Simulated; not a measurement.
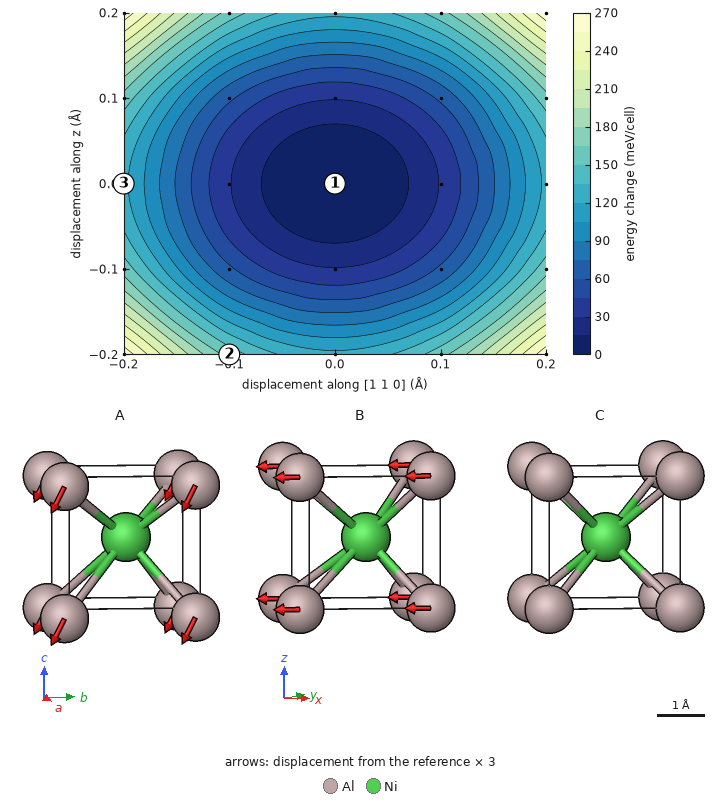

A scan of a crystal of AlNi (P4/mmm): the Al atom (one in each cell of 2 atoms) is moved over the plane of the Cartesian directions [1 1 0] and z, all else fixed. The map is interpolated between the computed points (dots). The frames are shuffled; each belongs to one numbered point. The picture is a ball-and-stick view of the cell of the calculation, seen nearly along the normal of the scanned plane. Red arrows: displacements from the reference.

Theory: DFT PBEsol, scalar-relativistic, plane waves, PAW. Settings: plane-wave cutoff 420 eV; k-point mesh 20 × 20 × 20; occupations gaussian; smearing width 0.15 eV; no spin polarisation. Energies (free energies at the smearing named) are counted from the relaxed crystal.

**Which frame belongs to which numbered point?**

Point 1 is frame C, at (0.00, 0.00) and 0.0 meV/cell; 2 is frame A, at (−0.10, −0.20) and 159.6 meV/cell; 3 is frame B, at (−0.20, 0.00) and 124.1 meV/cell. In pairs of (displacement along [1 1 0] (Å); displacement along z (Å)): the lowest computed point lies at (0.00, 0.00) (0.0 meV/cell), the highest at (−0.20, −0.20), (0.20, 0.20), (0.20, −0.20), (−0.20, 0.20) (265.2 meV/cell).  Over the ranges scanned the energy rises by about as much along both axes.

Limits of the set-up: an element that often carries a moment was run without spin polarisation.

Cost: 9 of the runs behind this (PBEsol single point; inputs of 2 atoms) took 9.7 to 64 s of wall time each (median 34 s), on 1 to 2 threads of Arm Neoverse V2 or Intel Xeon 6975P-C (Granite Rapids). Launch command of the longest: `dft run input.yaml --threads 2 --pin off --max-ram 5120MiB --backend cpu --events-out ev --progress --plain --runs-dir out`. The hosts were shared with other jobs. The program was a development build.
